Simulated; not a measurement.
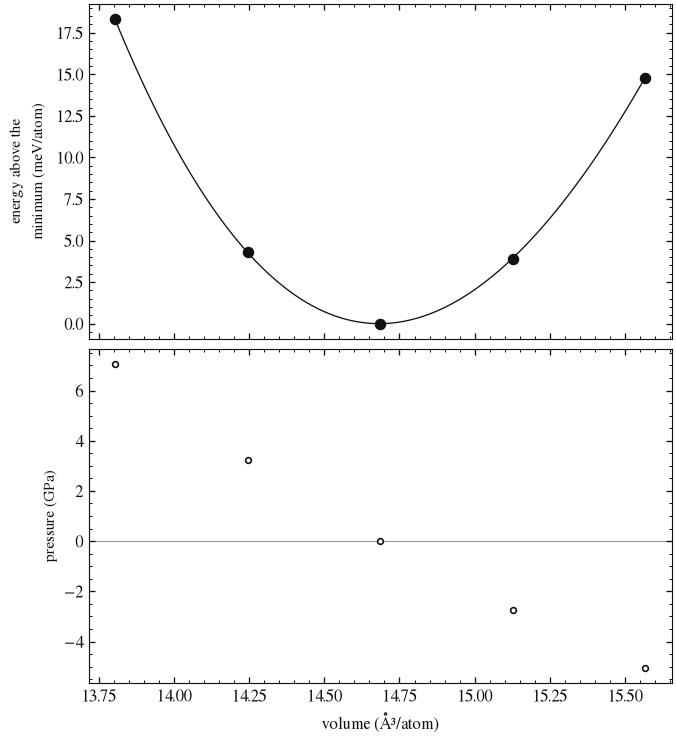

The figure shows the energy above the minimum and pressure against volume for Al₃Cu, space group P4/mmm (No. 123).

The given structure:
```xyz
4
Lattice="2.7797 0.0000 0.0000 0.0000 2.7797 0.0000 0.0000 0.0000 7.6030" Properties=species:S:1:pos:R:3 pbc="T T T"
Al    0.0000    0.0000    3.8015
Al    1.3898    1.3898    1.6779
Al    1.3898    1.3898    5.9251
Cu    0.0000    0.0000    0.0000
```

How it was computed, with an electronic-structure code: third-order Birch-Murnaghan fit to density functional energies at scaled volumes of the given relaxed cell, shape and atoms relaxed at each volume (as far as symmetry leaves them free); energies count from the fitted minimum; plane waves with PAW datasets, Γ-centred k mesh. Level: PBEsol, no spin polarisation.

wave cutoff 420 eV; k mesh 16×16×6; occupations Gaussian; smearing width 0.1 eV.

Question: What equilibrium volume and bulk modulus follow from the curve?

Answer: A third-order Birch–Murnaghan fit gives V0 = 14.68 Å³/atom, B0 = 99.4 GPa and B′ = 4.6.

Question: How does the pressure vary with volume?

Answer: It falls from 7.06 GPa at volume 13.805 Å³/atom to −5.06 GPa at 15.568 Å³/atom, and changes sign near 14.68 Å³/atom.

Question: Is there a gap?

Answer: No, the levels on the k mesh show a metal at every point.

Wall-clock times with 4 atoms in the input, where recorded: PBEsol cell relaxation, 28 s on one thread of Intel Xeon Platinum 8488C (Sapphire Rapids); PBEsol fixed-volume relaxation (4 runs), 30 to 37 s each on one thread of Arm Neoverse V2. This isn't a like-for-like benchmark. The hosts were shared, and the program was a development build.
